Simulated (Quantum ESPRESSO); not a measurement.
Band-structure run of SnSe₂ (part 2 of 2)

SnSe₂ (P-3m1, 3 atoms in the cell); Kohn-Sham DFT of a periodic cell, r2SCAN, SG15 PBE 1.2, no spin polarisation (Quantum ESPRESSO 7.5); cutoff 952.4 eV, 6×6×4 k-mesh, fermi-dirac of 0.05 eV. The structure derives from an entry of the Crystallography Open Database.

Geometry of the input (Å; fractional positions):
```
3.8110  0.0000  0.0000
-1.9055  3.3004  0.0000
0.0000  0.0000  6.1360
Sn 0.0000  0.0000  0.0000
Se 0.6667  0.3333  0.7510
Se 0.3333  0.6667  0.2490
```

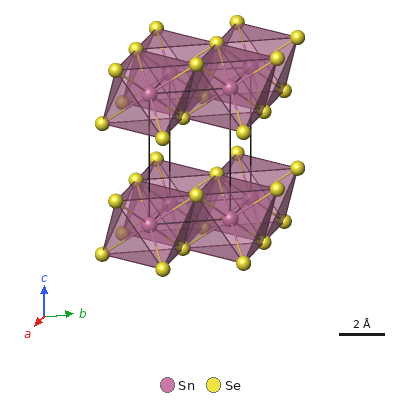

**Figure 1.** The structure as given in the input (polyhedral view of the cell of the calculation, seen slightly off an axis; polyhedra are completed across the faces of the cell). An atom can appear more than once, as a periodic image.

Output, continued
```
   -14.1740 -14.0659 -14.0320 -13.9793 -13.9744  -5.8186  -5.2116  -0.5079
     2.4592   4.0757   4.2812   5.8659   6.7916   8.2839  11.2420  12.8579
    13.0142  14.7767  17.7000  18.4915

          k = 0.0000-0.6413 0.1725 (  5134 PWs)   bands (ev):

   -14.1742 -14.0659 -14.0321 -13.9793 -13.9743  -5.7733  -5.2463  -0.5793
     2.2113   4.3606   4.4634   6.2702   6.5907   7.9267  11.4719  13.1333
    13.2762  13.6838  17.1096  19.1091

          k = 0.0000-0.6413-0.3450 (  5144 PWs)   bands (ev):

   -14.1743 -14.0659 -14.0321 -13.9793 -13.9743  -5.7197  -5.2895  -0.6449
     2.0023   4.4517   5.0209   6.2401   6.3874   7.9673  11.7390  12.2392
    13.5213  13.7475  17.4397  18.5152

          k = 0.1851 0.1069 0.0000 (  5171 PWs)   bands (ev):

   -14.1095 -14.0804 -14.0149 -14.0061 -14.0034  -7.2651  -5.5122   0.7531
     4.2853   5.4895   5.5044   6.9833   7.0385   9.4444  11.1177  12.2709
    12.4479  14.9308  15.9811  17.0237

          k = 0.1851 0.1069 0.1725 (  5161 PWs)   bands (ev):

   -14.1095 -14.0804 -14.0149 -14.0060 -14.0034  -7.1871  -5.6676   1.0664
     4.2545   5.3780   5.4988   6.6338   6.9874   9.6121  11.1914  12.2763
    12.4440  14.5612  16.0211  17.0486

          k = 0.1851 0.1069-0.3450 (  5176 PWs)   bands (ev):

   -14.1096 -14.0804 -14.0150 -14.0060 -14.0034  -7.0927  -5.8344   1.3384
     4.5932   5.3263   5.6052   5.8352   6.8082   9.3497  11.5465  12.4360
    12.8931  14.5361  15.9540  16.8216

          k = 0.1851 0.1069-0.1725 (  5161 PWs)   bands (ev):

   -14.1095 -14.0804 -14.0150 -14.0060 -14.0034  -7.1863  -5.6672   1.0009
     4.5823   5.4506   5.5942   6.2602   6.8069   9.2123  11.5332  12.6165
    12.6663  14.9159  15.8471  16.6612

          k = 0.1851 0.3207 0.0000 (  5143 PWs)   bands (ev):

   -14.1329 -14.0790 -14.0179 -14.0045 -13.9861  -6.7286  -5.2456   0.4243
     3.5050   3.5577   5.6016   5.8306   6.9378   9.3171  12.3566  12.6453
    13.1272  14.6177  14.6561  17.9123

          k = 0.1851 0.3207 0.1725 (  5160 PWs)   bands (ev):

   -14.1331 -14.0790 -14.0179 -14.0045 -13.9860  -6.6563  -5.3677   0.4932
     3.3917   3.9822   5.2663   5.8336   6.8584   9.3294  12.0340  12.7011
    13.6190  14.3583  15.3604  16.8051

          k = 0.1851 0.3207-0.3450 (  5164 PWs)   bands (ev):

   -14.1332 -14.0791 -14.0179 -14.0044 -13.9860  -6.5696  -5.5027   0.5610
     3.4336   4.2111   5.1103   6.1367   6.2665   9.3524  11.9517  13.2929
    13.4581  14.1744  15.7964  16.9320

          k = 0.1851 0.3207-0.1725 (  5160 PWs)   bands (ev):

   -14.1331 -14.0790 -14.0179 -14.0045 -13.9860  -6.6563  -5.3677   0.4932
     3.3917   3.9822   5.2663   5.8336   6.8584   9.3294  12.0340  12.7011
    13.6190  14.3583  15.3604  16.8051

          k = 0.1851 0.5345 0.0000 (  5151 PWs)   bands (ev):

   -14.1543 -14.0836 -14.0218 -13.9914 -13.9754  -5.8929  -5.1217  -0.4524
     2.7590   3.6280   4.2966   5.6218   6.2220   8.7437  12.8072  12.8134
    13.9821  14.5114  16.2289  17.7889

          k = 0.1851 0.5345 0.1725 (  5150 PWs)   bands (ev):

   -14.1544 -14.0837 -14.0219 -13.9914 -13.9754  -5.8433  -5.1695  -0.4952
     2.6810   3.4234   4.5548   5.6024   6.6025   8.8007  12.3896  13.0402
    14.0533  14.1649  16.0491  17.8332

          k = 0.1851 0.5345-0.3450 (  5150 PWs)   bands (ev):

   -14.1546 -14.0837 -14.0219 -13.9914 -13.9753  -5.7838  -5.2314  -0.4778
     2.3850   3.5034   4.3415   6.3964   6.5856   8.9974  12.1429  12.9370
    13.1272  14.3991  16.0315  17.5010

          k = 0.1851 0.5345-0.1725 (  5150 PWs)   bands (ev):

   -14.1544 -14.0837 -14.0219 -13.9914 -13.9754  -5.8429  -5.1740  -0.4351
     2.4297   3.7220   4.2297   5.8498   6.6181   8.9872  12.2170  13.0728
    13.3346  14.1589  16.6633  18.1010

          k = 0.1851-0.5345 0.0000 (  5151 PWs)   bands (ev):

   -14.1543 -14.0836 -14.0218 -13.9914 -13.9754  -5.8929  -5.1217  -0.4524
     2.7590   3.6280   4.2966   5.6218   6.2220   8.7437  12.8072  12.8134
    13.9821  14.5114  16.2289  17.7889

          k = 0.1851-0.5345 0.1725 (  5150 PWs)   bands (ev):

   -14.1544 -14.0837 -14.0219 -13.9914 -13.9754  -5.8429  -5.1740  -0.4351
     2.4297   3.7220   4.2297   5.8498   6.6181   8.9872  12.2170  13.0728
    13.3346  14.1589  16.6633  18.1010

          k = 0.1851-0.5345-0.3450 (  5150 PWs)   bands (ev):

   -14.1546 -14.0837 -14.0219 -13.9914 -13.9753  -5.7838  -5.2314  -0.4778
     2.3850   3.5034   4.3415   6.3964   6.5856   8.9974  12.1429  12.9370
    13.1272  14.3991  16.0315  17.5011

          k = 0.1851-0.5345-0.1725 (  5150 PWs)   bands (ev):

   -14.1544 -14.0837 -14.0219 -13.9914 -13.9754  -5.8433  -5.1695  -0.4952
     2.6810   3.4234   4.5548   5.6024   6.6025   8.8007  12.3896  13.0402
    14.0533  14.1649  16.0491  17.8332

          k = 0.1851-0.3207 0.0000 (  5143 PWs)   bands (ev):

   -14.1329 -14.0790 -14.0179 -14.0045 -13.9861  -6.7286  -5.2456   0.4243
     3.5050   3.5577   5.6016   5.8306   6.9378   9.3171  12.3566  12.6453
    13.1272  14.6177  14.6561  17.9119

          k = 0.1851-0.3207 0.1725 (  5160 PWs)   bands (ev):

   -14.1331 -14.0790 -14.0179 -14.0045 -13.9860  -6.6563  -5.3677   0.4932
     3.3917   3.9822   5.2663   5.8336   6.8584   9.3294  12.0340  12.7011
    13.6190  14.3583  15.3604  16.8051

          k = 0.1851-0.3207-0.3450 (  5164 PWs)   bands (ev):

   -14.1332 -14.0791 -14.0179 -14.0044 -13.9860  -6.5696  -5.5027   0.5610
     3.4336   4.2111   5.1103   6.1367   6.2665   9.3524  11.9517  13.2929
    13.4581  14.1744  15.7964  16.9320

          k = 0.1851-0.3207-0.1725 (  5160 PWs)   bands (ev):

   -14.1331 -14.0790 -14.0179 -14.0045 -13.9860  -6.6563  -5.3677   0.4932
     3.3917   3.9822   5.2663   5.8336   6.8584   9.3294  12.0340  12.7011
    13.6190  14.3583  15.3604  16.8052

          k = 0.1851-0.1069 0.0000 (  5171 PWs)   bands (ev):

   -14.1095 -14.0804 -14.0149 -14.0061 -14.0034  -7.2651  -5.5122   0.7531
     4.2853   5.4895   5.5044   6.9833   7.0385   9.4444  11.1177  12.2709
    12.4479  14.9308  15.9811  17.0235

          k = 0.1851-0.1069 0.1725 (  5161 PWs)   bands (ev):

   -14.1095 -14.0804 -14.0150 -14.0060 -14.0034  -7.1863  -5.6672   1.0009
     4.5823   5.4506   5.5942   6.2602   6.8069   9.2123  11.5332  12.6165
    12.6663  14.9159  15.8471  16.6612

          k = 0.1851-0.1069-0.3450 (  5176 PWs)   bands (ev):

   -14.1096 -14.0804 -14.0150 -14.0060 -14.0034  -7.0927  -5.8344   1.3384
     4.5932   5.3263   5.6052   5.8352   6.8082   9.3497  11.5465  12.4360
    12.8931  14.5361  15.9540  16.8216

          k = 0.1851-0.1069-0.1725 (  5161 PWs)   bands (ev):

   -14.1095 -14.0804 -14.0149 -14.0060 -14.0034  -7.1871  -5.6676   1.0664
     4.2545   5.3780   5.4988   6.6338   6.9874   9.6121  11.1914  12.2763
    12.4440  14.5612  16.0211  17.0486

          k = 0.3703 0.2138 0.0000 (  5142 PWs)   bands (ev):

   -14.1522 -14.0686 -14.0266 -13.9895 -13.9851  -6.4935  -5.1846   0.1415
     2.8715   4.1376   4.6133   6.5246   6.8874   8.6529  11.4339  12.8729
    13.3834  14.2050  16.6616  17.5700

          k = 0.3703 0.2138 0.1725 (  5162 PWs)   bands (ev):

   -14.1523 -14.0686 -14.0266 -13.9895 -13.9850  -6.4265  -5.2890   0.2413
     2.6066   4.3551   4.6717   6.7282   6.7543   8.6799  11.5176  12.7035
    13.0433  13.8227  17.2272  18.4515

          k = 0.3703 0.2138-0.3450 (  5134 PWs)   bands (ev):

   -14.1525 -14.0687 -14.0267 -13.9895 -13.9850  -6.3441  -5.4010   0.1418
     2.7709   4.7776   5.0656   5.9069   6.5299   8.3731  11.9103  12.9390
    13.4823  14.0440  17.3192  17.6622

          k = 0.3703 0.2138-0.1725 (  5162 PWs)   bands (ev):

   -14.1523 -14.0687 -14.0266 -13.9895 -13.9850  -6.4245  -5.2836   0.0481
     3.0940   4.5197   4.7083   6.1138   6.6679   8.1848  11.7909  13.3034
    13.9374  14.4564  16.0776  17.0696

          k = 0.3703 0.4276 0.0000 (  5151 PWs)   bands (ev):

   -14.1543 -14.0836 -14.0218 -13.9914 -13.9754  -5.8929  -5.1217  -0.4524
     2.7590   3.6280   4.2966   5.6218   6.2220   8.7437  12.8072  12.8134
    13.9821  14.5114  16.2289  17.7889

          k = 0.3703 0.4276 0.1725 (  5150 PWs)   bands (ev):

   -14.1544 -14.0837 -14.0219 -13.9914 -13.9754  -5.8429  -5.1740  -0.4351
     2.4297   3.7220   4.2297   5.8498   6.6181   8.9872  12.2170  13.0728
    13.3346  14.1589  16.6633  18.1010

          k = 0.3703 0.4276-0.3450 (  5150 PWs)   bands (ev):

   -14.1546 -14.0837 -14.0219 -13.9914 -13.9753  -5.7838  -5.2314  -0.4778
     2.3850   3.5034   4.3415   6.3964   6.5856   8.9974  12.1429  12.9370
    13.1272  14.3991  16.0315  17.5010

          k = 0.3703 0.4276-0.1725 (  5150 PWs)   bands (ev):

   -14.1544 -14.0837 -14.0219 -13.9914 -13.9754  -5.8433  -5.1695  -0.4952
     2.6810   3.4234   4.5548   5.6024   6.6025   8.8007  12.3896  13.0402
    14.0533  14.1649  16.0491  17.8332

          k = 0.3703 0.6413 0.0000 (  5154 PWs)   bands (ev):

   -14.1227 -14.1227 -14.0031 -14.0031 -13.9778  -5.3123  -5.3122  -0.8230
     3.2832   3.2832   3.5959   5.5334   5.5334   8.5165  14.1489  14.1489
    14.6599  14.9983  16.1306  16.1306

          k = 0.3703 0.6413 0.1725 (  5130 PWs)   bands (ev):

   -14.1228 -14.1228 -14.0031 -14.0031 -13.9778  -5.3048  -5.3048  -0.7914
     2.9822   2.9822   3.3990   6.1277   6.1277   9.0409  13.0875  13.0875
    14.1546  15.3346  16.5589  16.5589

          k = 0.3703 0.6413-0.3450 (  5130 PWs)   bands (ev):

   -14.1229 -14.1229 -14.0031 -14.0031 -13.9777  -5.2973  -5.2973  -0.7585
     2.7550   2.7550   3.2192   6.7155   6.7155   9.6471  12.2060  12.2060
    13.6132  15.8244  16.8410  16.8560

          k = 0.3703 0.6413-0.1725 (  5130 PWs)   bands (ev):

   -14.1228 -14.1228 -14.0031 -14.0031 -13.9778  -5.3048  -5.3048  -0.7914
     2.9822   2.9822   3.3990   6.1277   6.1277   9.0409  13.0875  13.0875
    14.1546  15.3346  16.5589  16.5590

          k = 0.3703-0.4276 0.0000 (  5151 PWs)   bands (ev):

   -14.1543 -14.0836 -14.0218 -13.9914 -13.9754  -5.8929  -5.1217  -0.4524
     2.7590   3.6280   4.2966   5.6218   6.2220   8.7437  12.8072  12.8134
    13.9821  14.5114  16.2289  17.7889

          k = 0.3703-0.4276 0.1725 (  5150 PWs)   bands (ev):

   -14.1544 -14.0837 -14.0219 -13.9914 -13.9754  -5.8433  -5.1695  -0.4952
     2.6810   3.4234   4.5548   5.6024   6.6025   8.8007  12.3896  13.0402
    14.0533  14.1649  16.0491  17.8332

          k = 0.3703-0.4276-0.3450 (  5150 PWs)   bands (ev):

   -14.1546 -14.0837 -14.0219 -13.9914 -13.9753  -5.7838  -5.2314  -0.4778
     2.3850   3.5034   4.3415   6.3964   6.5856   8.9974  12.1429  12.9370
    13.1272  14.3991  16.0315  17.5010

          k = 0.3703-0.4276-0.1725 (  5150 PWs)   bands (ev):

   -14.1544 -14.0837 -14.0219 -13.9914 -13.9754  -5.8429  -5.1740  -0.4351
     2.4297   3.7220   4.2297   5.8498   6.6181   8.9872  12.2170  13.0728
    13.3346  14.1589  16.6633  18.1010

          k = 0.3703-0.2138 0.0000 (  5142 PWs)   bands (ev):

   -14.1522 -14.0686 -14.0266 -13.9895 -13.9851  -6.4935  -5.1846   0.1415
     2.8715   4.1376   4.6133   6.5246   6.8874   8.6529  11.4339  12.8729
    13.3834  14.2050  16.6616  17.5700

          k = 0.3703-0.2138 0.1725 (  5162 PWs)   bands (ev):

   -14.1523 -14.0687 -14.0266 -13.9895 -13.9850  -6.4245  -5.2836   0.0481
     3.0940   4.5197   4.7083   6.1138   6.6679   8.1848  11.7909  13.3034
    13.9374  14.4564  16.0776  17.0696

          k = 0.3703-0.2138-0.3450 (  5134 PWs)   bands (ev):

   -14.1525 -14.0687 -14.0267 -13.9895 -13.9850  -6.3441  -5.4010   0.1418
     2.7709   4.7776   5.0656   5.9069   6.5299   8.3731  11.9103  12.9390
    13.4823  14.0440  17.3192  17.6622

          k = 0.3703-0.2138-0.1725 (  5162 PWs)   bands (ev):

   -14.1523 -14.0686 -14.0266 -13.9895 -13.9850  -6.4265  -5.2890   0.2413
     2.6066   4.3551   4.6717   6.7282   6.7543   8.6799  11.5176  12.7035
    13.0433  13.8227  17.2272  18.4516

          k = 0.3703 0.0000 0.0000 (  5143 PWs)   bands (ev):

   -14.1329 -14.0790 -14.0179 -14.0045 -13.9861  -6.7286  -5.2456   0.4243
     3.5050   3.5577   5.6016   5.8306   6.9378   9.3171  12.3566  12.6453
    13.1272  14.6177  14.6561  17.9117

          k = 0.3703 0.0000 0.1725 (  5160 PWs)   bands (ev):

   -14.1331 -14.0790 -14.0179 -14.0045 -13.9860  -6.6563  -5.3677   0.4932
     3.3917   3.9822   5.2663   5.8336   6.8584   9.3294  12.0340  12.7011
    13.6190  14.3583  15.3604  16.8051

          k = 0.3703 0.0000-0.3450 (  5164 PWs)   bands (ev):

   -14.1332 -14.0791 -14.0179 -14.0044 -13.9860  -6.5696  -5.5027   0.5610
     3.4336   4.2111   5.1103   6.1367   6.2665   9.3524  11.9517  13.2929
    13.4581  14.1744  15.7964  16.9320

          k = 0.3703 0.0000-0.1725 (  5160 PWs)   bands (ev):

   -14.1331 -14.0790 -14.0179 -14.0045 -13.9860  -6.6563  -5.3677   0.4932
     3.3917   3.9822   5.2663   5.8336   6.8584   9.3294  12.0340  12.7011
    13.6190  14.3583  15.3604  16.8051

          k =-0.5554-0.3207 0.0000 (  5158 PWs)   bands (ev):

   -14.1740 -14.0659 -14.0320 -13.9793 -13.9744  -5.8186  -5.2116  -0.5079
     2.4592   4.0757   4.2812   5.8659   6.7916   8.2839  11.2420  12.8579
    13.0142  14.7767  17.6999  18.4915

          k =-0.5554-0.3207 0.1725 (  5134 PWs)   bands (ev):

   -14.1741 -14.0659 -14.0321 -13.9793 -13.9743  -5.7733  -5.2463  -0.5793
     2.2113   4.3606   4.4634   6.2702   6.5907   7.9267  11.4719  13.1333
    13.2762  13.6838  17.1096  19.1091

          k =-0.5554-0.3207-0.3450 (  5144 PWs)   bands (ev):

   -14.1743 -14.0659 -14.0321 -13.9793 -13.9743  -5.7197  -5.2895  -0.6449
     2.0023   4.4517   5.0209   6.2401   6.3874   7.9673  11.7390  12.2392
    13.5213  13.7475  17.4397  18.5151

          k =-0.5554-0.1069 0.0000 (  5151 PWs)   bands (ev):

   -14.1543 -14.0836 -14.0218 -13.9914 -13.9754  -5.8929  -5.1217  -0.4524
     2.7590   3.6280   4.2966   5.6218   6.2220   8.7437  12.8072  12.8134
    13.9821  14.5114  16.2289  17.7889

          k =-0.5554-0.1069 0.1725 (  5150 PWs)   bands (ev):

   -14.1544 -14.0837 -14.0219 -13.9914 -13.9754  -5.8433  -5.1695  -0.4952
     2.6810   3.4234   4.5548   5.6024   6.6025   8.8007  12.3896  13.0402
    14.0533  14.1649  16.0491  17.8332

          k =-0.5554-0.1069-0.3450 (  5150 PWs)   bands (ev):

   -14.1546 -14.0837 -14.0219 -13.9914 -13.9753  -5.7838  -5.2314  -0.4778
     2.3850   3.5034   4.3415   6.3964   6.5856   8.9974  12.1429  12.9370
    13.1272  14.3991  16.0315  17.5010

          k =-0.5554-0.1069-0.1725 (  5150 PWs)   bands (ev):

   -14.1544 -14.0837 -14.0219 -13.9914 -13.9754  -5.8429  -5.1740  -0.4351
     2.4297   3.7220   4.2297   5.8498   6.6181   8.9872  12.2170  13.0728
    13.3346  14.1589  16.6633  18.1010

          k =-0.5554 0.1069 0.0000 (  5151 PWs)   bands (ev):

   -14.1543 -14.0836 -14.0218 -13.9914 -13.9754  -5.8929  -5.1217  -0.4524
     2.7590   3.6280   4.2966   5.6218   6.2220   8.7437  12.8072  12.8134
    13.9821  14.5114  16.2289  17.7889

          k =-0.5554 0.1069 0.1725 (  5150 PWs)   bands (ev):

   -14.1544 -14.0837 -14.0219 -13.9914 -13.9754  -5.8429  -5.1740  -0.4351
     2.4297   3.7220   4.2297   5.8498   6.6181   8.9872  12.2170  13.0728
    13.3346  14.1589  16.6633  18.1010

          k =-0.5554 0.1069-0.3450 (  5150 PWs)   bands (ev):

   -14.1546 -14.0837 -14.0219 -13.9914 -13.9753  -5.7838  -5.2314  -0.4778
     2.3850   3.5034   4.3415   6.3964   6.5856   8.9974  12.1429  12.9370
    13.1272  14.3991  16.0315  17.5010

          k =-0.5554 0.1069-0.1725 (  5150 PWs)   bands (ev):

   -14.1544 -14.0837 -14.0219 -13.9914 -13.9754  -5.8433  -5.1695  -0.4952
     2.6810   3.4234   4.5548   5.6024   6.6025   8.8007  12.3896  13.0402
    14.0533  14.1649  16.0491  17.8332

          k =-0.5554-0.9620 0.0000 (  5158 PWs)   bands (ev):

   -14.1740 -14.0659 -14.0320 -13.9793 -13.9744  -5.8186  -5.2116  -0.5079
     2.4592   4.0757   4.2812   5.8659   6.7916   8.2839  11.2420  12.8579
    13.0142  14.7767  17.6999  18.4915

          k =-0.5554-0.9620 0.1725 (  5134 PWs)   bands (ev):

   -14.1741 -14.0659 -14.0321 -13.9793 -13.9743  -5.7733  -5.2463  -0.5793
     2.2113   4.3606   4.4634   6.2702   6.5907   7.9267  11.4719  13.1333
    13.2762  13.6838  17.1096  19.1091

          k =-0.5554-0.9620-0.3450 (  5144 PWs)   bands (ev):

   -14.1743 -14.0659 -14.0321 -13.9793 -13.9743  -5.7197  -5.2895  -0.6449
     2.0023   4.4517   5.0209   6.2401   6.3874   7.9673  11.7390  12.2392
    13.5213  13.7475  17.4397  18.5151

     the Fermi energy is     7.4972 ev

!    total energy              =    -157.81886349 Ry
     estimated scf accuracy    <          2.3E-09 Ry
     smearing contrib. (-TS)   =      -0.00000144 Ry
     internal energy E=F+TS    =    -157.81886205 Ry

     The total energy is F=E-TS. E is the sum of the following terms:
     one-electron contribution =     -68.73686156 Ry
     hartree contribution      =      45.48436553 Ry
     xc contribution           =     -22.39253870 Ry
     ewald contribution        =    -112.17382732 Ry

     convergence has been achieved in  10 iterations

     Forces acting on atoms (cartesian axes, Ry/au):

     atom    1 type  1   force =    -0.00000004    0.00000016    0.00001597
     atom    2 type  2   force =     0.00000002   -0.00000013   -0.02279429
     atom    3 type  2   force =     0.00000002   -0.00000003    0.02277832

     Total force =     0.032225     Total SCF correction =     0.000055

     Computing stress (Cartesian axis) and pressure

          total   stress  (Ry/bohr**3)                   (kbar)     P=       36.94
   0.00021462  -0.00000000  -0.00000000           31.57       -0.00       -0.00
  -0.00000000   0.00021461  -0.00000000           -0.00       31.57       -0.00
  -0.00000000  -0.00000000   0.00032401           -0.00       -0.00       47.66

=------------------------------------------------------------------------------=
   JOB DONE.
=------------------------------------------------------------------------------=
```

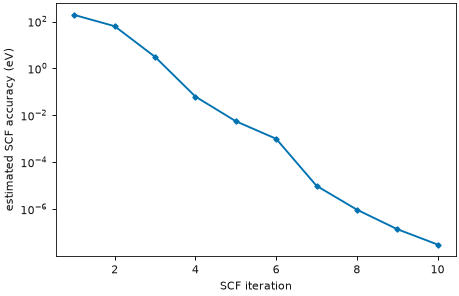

**Figure 2.** Convergence of the self-consistent field: estimated SCF accuracy against the iteration. The field takes 10 iterations in all.

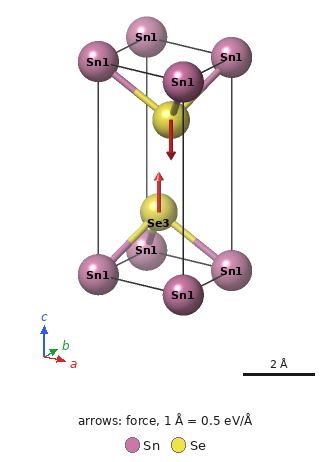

**Figure 3.** Forces on the atoms as red arrows (ball-and-stick view of the cell of the calculation, seen slightly off an axis; atoms are numbered from 1 in the order of the input). The largest act on Se2, Se3 (0.59 eV/Å). The geometry is not a stationary point of this energy.

Key numbers

| quantity | value |
| --- | --- |
| outcome | converged |
| space group (tolerance 0.01 Å) | P-3m1 (164) |
| electrons treated | 26 |
| free energy | −2147.2350 eV |
| Fermi energy | 7.497 eV |
| gap on the k-point mesh | 0.87 eV |
| gap on the band path | 0.77 eV |
| pressure | 3.69 GPa |
| largest force (length of the vector) | 0.586 eV/Å |
| wall time | 5 min (CPU time 10 min) |
| peak memory | 0.34 GiB |

Remarks

Further notes kept with the run: potentials made for another functional. Points of doubt noted for this run: potentials made for another functional.
